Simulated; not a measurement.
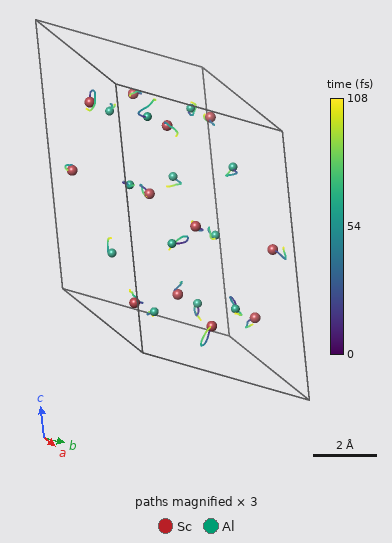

A Born-Oppenheimer molecular dynamics run of a 24-atom cell of ScAl (set up in Cmcm), 108 fs long. It starts from the last geometry of an earlier run, with fresh velocities. Lines trace each atom's path, coloured by time; spheres stand at the starting positions. The excursions are magnified 3 times. Seen slightly off an axis in the simulation cell.

Level of theory: DFT PBEsol, scalar-relativistic, plane waves, PAW. Settings: plane-wave cutoff 420 eV; k-point mesh 4 × 4 × 4; Fermi-Dirac smearing 0.05 eV; volume 1.03 times that of the reference cell; Langevin thermostat (NVT); set temperature 300 K; time step 3 fs; friction 0.02 per fs.

Question: Describe the motion.

Answer: Root-mean-square distances from the starting positions over the second half, with the common drift of all atoms taken out: Al 0.13 Å, Sc 0.12 Å. The run lasts only 108 fs, too short to tell vibration from diffusion.

The PBEsol dynamics run behind this (24 atoms in its input) took 37 min of wall time on 4 threads of Intel Xeon at 2.5 GHz (Skylake/Cascade Lake), with a peak memory of 2.9 GiB. The host was shared with other jobs. The program was a development build.
